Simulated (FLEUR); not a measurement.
# A series of single points on PbS

System: PbS (Fm-3m, 2 atoms in the cell).
Method: Kohn-Sham DFT of a periodic cell, PBE, all-electron, no spin polarisation (FLEUR MaX-R8.1 (later development tree)).

The 7 runs differ only in the geometry, by an even scaling of the cell at fixed fractional positions. The structure derives from an entry of the Crystallography Open Database.

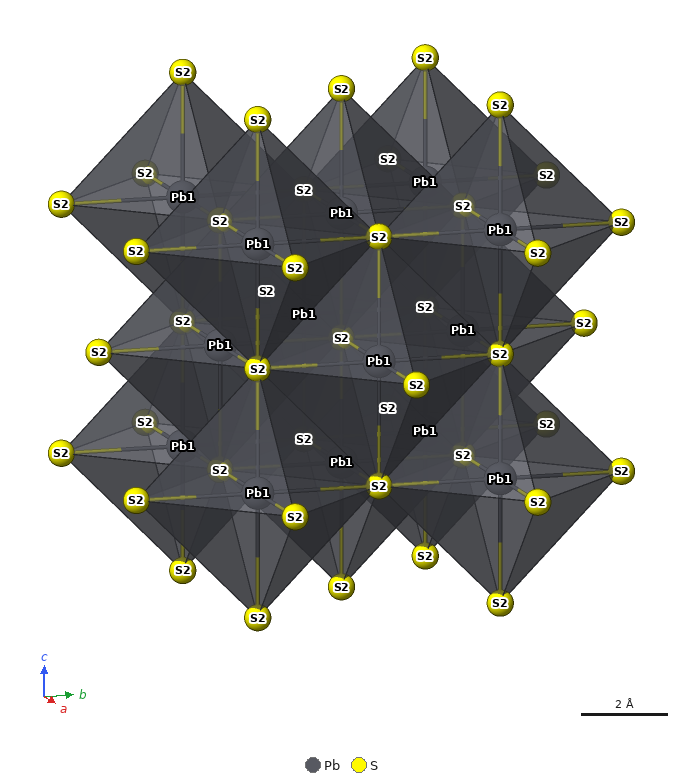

Figure 1. The structure of run 4 (polyhedral view of the cell 4 times as large as that of the calculation, set on its symmetry axes, seen slightly off an axis; polyhedra are completed across the faces of the cell; atoms are numbered from 1 in the order of the input).

## Input of run 4
```
<?xml version="1.0" encoding="UTF-8" standalone="no"?>
<fleurInput fleurInputVersion="0.39">
   <comment>
      PbS                                                                                                 
   </comment>
   <calculationSetup>
      <cutoffs Kmax="3.84" Gmax="11.9" GmaxXC="11.9" numbands="0"/>
      <scfLoop itmax="60" minDistance="0.00001" maxIterBroyd="15" imix="Anderson" alpha="0.05" precondParam="0.0" spinf="2.0" sdNocoIR="T"/>
      <coreElectrons ctail="T" frcor="F" kcrel="0" coretail_lmax="0"/>
      <xcFunctional name="pbe" relativisticCorrections="F"/>
      <magnetism jspins="1"/>
      <soc l_soc="F" theta="0.0" phi="0.0" spav="F"/>
      <expertModes spex="0" secvar="F"/>
      <geometryOptimization l_f="T" forcealpha="1.0" forcemix="BFGS" epsdisp="0.0005" epsforce="0.0002"/>
      <ldaU l_linMix="F" mixParam="0.05" spinf="1.0"/>
   </calculationSetup>
   <cell>
      <bzIntegration valenceElectrons="26.0" mode="hist" fermiSmearingEnergy="0.00183747">
         <kPointListSelection listName="default-1"/>
         <!-- k-points included here -->
         <xi:include xmlns:xi="http://www.w3.org/2001/XInclude" href="kpts.xml"> </xi:include>
      </bzIntegration>
      <!-- symmetry operations included here -->
      <xi:include xmlns:xi="http://www.w3.org/2001/XInclude" href="sym.xml"> </xi:include>
      <bulkLattice scale="1.0">
         <bravaisMatrix>
            <row-1>    0.0000000000000000     5.6044552540324490     5.6044552540324490</row-1>
            <row-2>    5.6044552540324490     0.0000000000000000     5.6044552540324490</row-2>
            <row-3>    5.6044552540324490     5.6044552540324490     0.0000000000000000</row-3>
         </bravaisMatrix>
      </bulkLattice>
   </cell>
   <atomSpecies>
      <species name="Lead (Pb)" element="Pb" atomicNumber="82">
         <mtSphere radius="2.66" gridPoints="879" logIncrement="0.015"/>
         <atomicCutoffs lmax="11" lnonsphr="8"/>
         <electronConfig flipSpins="F">
            <coreConfig>(1s1/2) (2s1/2) (2p1/2) (2p3/2) (3s1/2) (3p1/2) (3p3/2) (4s1/2) (3d3/2) (3d5/2) (4p1/2) (4p3/2) (4d3/2) (4d5/2) (4f5/2) (4f7/2) (5s1/2)</coreConfig>
            <valenceConfig>(5p1/2) (5p3/2) (6s1/2) (5d3/2) (5d5/2) (6p1/2) (6p3/2)</valenceConfig>
            <stateOccupation state="(6p1/2)" spinUp="0.333333" spinDown="0.333333"/>
            <stateOccupation state="(6p3/2)" spinUp="0.666667" spinDown="0.666667"/>
         </electronConfig>
         <energyParameters s="6" p="6" d="5" f="5"/>
         <lo type="SCLO" l="1" n="5" eDeriv="0"/>
         <lo type="SCLO" l="1" n="5" eDeriv="1"/>
         <lo type="SCLO" l="0" n="6" eDeriv="2"/>
         <lo type="SCLO" l="2" n="5" eDeriv="2"/>
         <lo type="SCLO" l="3" n="5" eDeriv="2"/>
      </species>
      <species name="Sulfur (S)" element="S" atomicNumber="16">
         <mtSphere radius="2.16" gridPoints="735" logIncrement="0.016"/>
         <atomicCutoffs lmax="9" lnonsphr="7"/>
         <electronConfig flipSpins="F">
            <coreConfig>(1s1/2) (2s1/2) (2p1/2) (2p3/2)</coreConfig>
            <valenceConfig>(3s1/2) (3p1/2) (3p3/2)</valenceConfig>
            <stateOccupation state="(3p1/2)" spinUp="0.666667" spinDown="0.666667"/>
            <stateOccupation state="(3p3/2)" spinUp="1.333333" spinDown="1.333333"/>
         </electronConfig>
         <energyParameters s="3" p="3" d="3" f="4"/>
         <lo type="SCLO" l="0" n="3" eDeriv="2"/>
         <lo type="SCLO" l="1" n="3" eDeriv="2"/>
         <lo type="SCLO" l="2" n="3" eDeriv="2"/>
         <lo type="SCLO" l="3" n="4" eDeriv="2"/>
      </species>
   </atomSpecies>
   <atomGroups>
      <atomGroup species="Lead (Pb)">
         <relPos label="                   1">.0000000000 .0000000000 .0000000000</relPos>
         <force calculate="T" relaxXYZ="TTT"/>
      </atomGroup>
      <atomGroup species="Sulfur (S)">
         <relPos label="                   2">1.000/2.000 1.000/2.000 1.000/2.000</relPos>
         <force calculate="T" relaxXYZ="TTT"/>
      </atomGroup>
   </atomGroups>
   <output dos="F" band="F" slice="F">
      <checks vchk="F" cdinf="F"/>
      <bandDOS minEnergy="-.5*Htr" maxEnergy="0.5*Htr" sigma="0.015" storeEVData="T"/>
      <vacuumDOS vacdos="F" integ="F" star="F" nstars="0" locx1="0.0" locy1="0.0" locx2="0.0" locy2="0.0" nstm="0" tworkf="0.0"/>
      <unfoldingBand unfoldBand="F" supercellX="1" supercellY="1" supercellZ="1"/>
      <plotting iplot="0" polar="F">
         <plot TwoD="T" vec1="  1.0  0.0  0.0" vec2="  0.0  1.0  0.0" vec3="  0.0  0.0  1.0" zero="  0.0  0.0  0.0" file="plot"/>
      </plotting>
      <chargeDensitySlicing numkpt="0" minEigenval="0.0" maxEigenval="0.0" nnne="0" pallst="F"/>
      <specialOutput eonly="F"/>
      <moessbauerParams electricFieldGradient="T" isomerShift="T" coreHyperfine="T" valenceHyperfine="T"/>
      <magneticCircularDichroism mcd="F" energyLo="-10.0" energyUp="0.0"/>
   </output>
  <!-- We include the file relax.xml here to enable relaxations (see documentation) -->
  <xi:include xmlns:xi="http://www.w3.org/2001/XInclude" href="relax.xml"> <xi:fallback/> </xi:include>
</fleurInput>
```

Command:
```bash
inpgen -f crystal.txt -profile fastHighL; fleur_MPI
```

Run 2 has the same physical settings and fractional positions; its lattice vectors (Å) are:
```
   0.000000    2.925667    2.925667
   2.925667    0.000000    2.925667
   2.925667    2.925667    0.000000
```

## Results, with one run withheld

```csv
run,volume per atom (Å³),"free energy per atom, from the lowest run given (meV)",gap on the mesh (eV)
1,24.521,49.38,0.11
2,25.042,?,?
3,25.564,16.52,0.28
4,26.086,7.07,0.36
5,26.607,1.73,0.43
6,27.129,0.00,0.50
7,27.651,1.57,0.56
```

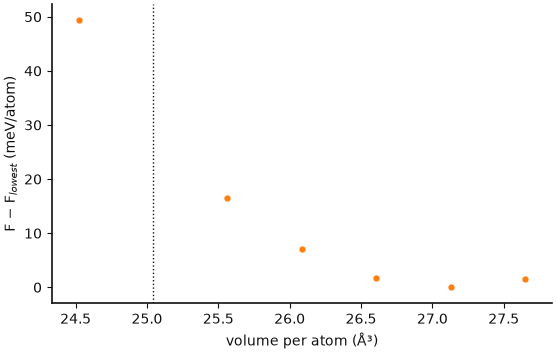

Figure 2. Free energy per atom of the runs given; the dotted line marks run 2.

Fit the runs given and predict run 2.

A cubic polynomial in V^(−2/3) (the Birch–Murnaghan form), fitted to the 6 runs given, misses them by at most 0.01 meV per atom. With x = V^(−2/3) − 0.11329 Å⁻², it reads F = 5.2769 + 4166.5 x + 8.2663e+05 x² + 1.6207e+06 x³ (meV per atom). At run 2 it gives 30.46 meV per atom, and the run itself gives 30.48. The fit has its minimum at 27.132 Å³ per atom, where V d²F/dV² gives 52.4 GPa: the bulk modulus at this level, since symmetry fixes the shape and the positions. The gap on the mesh goes, without turning, from 0.11 eV in run 1 to 0.56 eV in run 7; run 2 has 0.20 eV. These are gaps of this functional on this mesh, which can miss the band edges; they aren't the measured gap.

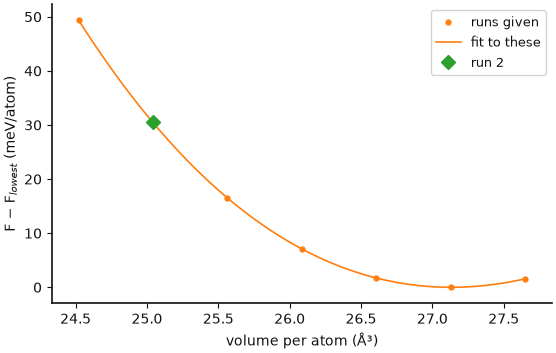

Figure 3. The fit and the withheld run.

## Output (run 2)
```
Welcome to FLEUR        (www.flapw.de)
      MaX-Release 8.1          (www.max-centre.eu)

 ========== k-point set info ==========
 Selected k-point list: default-1
 k-point list type: mesh
 8 x 8 x 8
 Number of k points: 29

 ------------Calculation Setup---------------------------
 Number of MPI-tasks      :            1
 Number of PE/node        :            1
 Number of OMP-threads    :            1
 Most efficient MPI parallelization for:
           1          29
 Additional eigenvalue parallelization possible
 Number of basis functions:          402
 Approximate size of matrices (H+S) per k-point:         0.002 GB
 --------------------------------------------------------

 Iteration:     1   Distance:      10.74914617 me/bohr^3

 Iteration:     2   Distance:       9.80117652 me/bohr^3

 Iteration:     3   Distance:       4.89081556 me/bohr^3

 Iteration:     4   Distance:       2.47260013 me/bohr^3

 Iteration:     5   Distance:       0.67281487 me/bohr^3

 Iteration:     6   Distance:       0.23919979 me/bohr^3

 Iteration:     7   Distance:       0.19429914 me/bohr^3

 Iteration:     8   Distance:       0.02755781 me/bohr^3

 Iteration:     9   Distance:       0.00703199 me/bohr^3

 Iteration:    10   Distance:       0.00221047 me/bohr^3

 Iteration:    11   Distance:       0.00061617 me/bohr^3

 Iteration:    12   Distance:       0.00049694 me/bohr^3

 Iteration:    13   Distance:       0.00004168 me/bohr^3

 Iteration:    14   Distance:       0.00000833 me/bohr^3

 ********************************************************************
 Run finished successfully
 Stop message:
   all done
 ********************************************************************
```

Notes: Spin–orbit coupling is left out, which matters for Pb.

Wall times with 2 atoms in the input: PBE equation of state (6 runs), 28 to 39 s each; PBE single point, 49 s. They ran on one thread of Arm Neoverse V1. The times give a sense of scale, and aren't a controlled comparison. The hosts were shared with other jobs.
